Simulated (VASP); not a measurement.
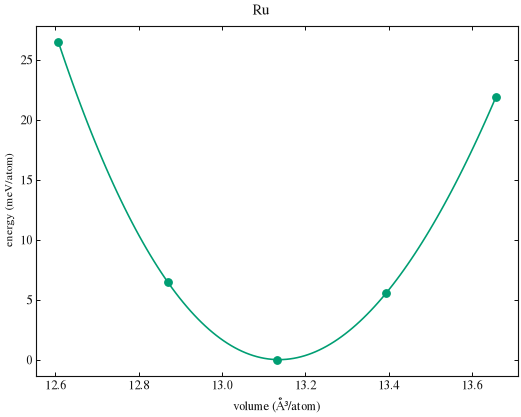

The figure shows the energy against volume for Ru, space group P6_3/mmc (No. 194).

The given structure:
```
Ru
1.0
     2.68439    0.00000    0.00000
    -1.34220    2.32475    0.00000
     0.00000    0.00000    4.20869
Ru
2
Direct
  0.66667 0.33333 0.75000
  0.33333 0.66667 0.25000
```

How it was computed, with VASP 6.6.1: plane-wave DFT, no spin polarisation; energies at scaled volumes of the given cell, shape and fractions fixed, counted from the fit's minimum, third-order Birch-Murnaghan fit. Level: LDA.

k mesh 10×10×6; occupations Fermi–Dirac; smearing width 0.05 eV; potentials VASP PAW LDA potentials, recommended; wave cutoff 520 eV.

From this curve and the settings, what does the calculation give for the pressure at the same points?

The pressure falls from 16.46 GPa at volume 12.61 Å³/atom to −13.14 GPa at 13.66 Å³/atom, and changes sign near 13.13 Å³/atom.

| volume (Å³/atom) | pressure (GPa) |
| --- | --- |
| 12.61 | 16.46 |
| 12.87 | 7.72 |
| 13.13 | −0.06 |
| 13.39 | −6.98 |
| 13.66 | −13.14 |

Keep in mind: the atomic fractions, and in a volume scan the shape, are frozen while scaling, which makes layered, chain and framework solids too stiff.

Time and hardware: 6 timed runs behind this (LDA equation of state; inputs of 2 atoms) needed 14 to 80 s of wall time each (median 16 s), on one MPI rank of Intel Xeon Platinum 8375C (Ice Lake). Launch command: `mpirun -np 1 vasp_std > vasp.out`. The hosts were shared with other jobs.
